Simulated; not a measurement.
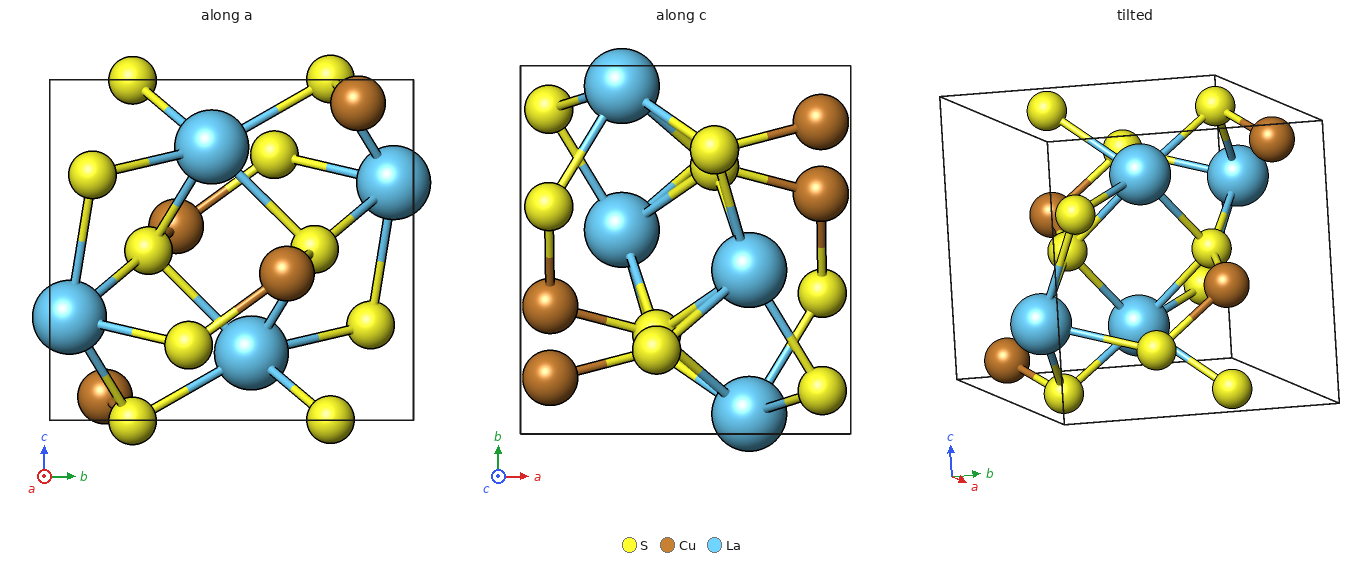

Structure drawing (ball-and-stick), viewed along the a axis, along the c axis and slightly off an axis. Thin lines show the conventional unit cell, with boundary atoms drawn in all their periodic places.

Cell parameters: a = 6.639 Å, b = 7.318 Å, c = 6.931 Å, α = 90.00°, β = 98.73°, γ = 90.00°.

Work out the formula from the picture.

LaCuS2. The cell holds 4 La, 4 Cu, 8 S, counting shared atoms by their share.

Determine the space group.

P2_1/c (No. 14), with S on 4e, S on 4e, Cu on 4e and La on 4e.

How far does the bonding extend?

The bonds build a three-dimensional framework.

Where the cell comes from: a structure as deposited in the Crystallography Open Database, scaled to 99.7 % of the listed volume. No relaxation was applied. The program was used for an electronic-structure calculation on it.

Time and hardware: the run behind this (16 atoms in its input) took 6.3 min on one thread (processor not recorded). The program was a development build.
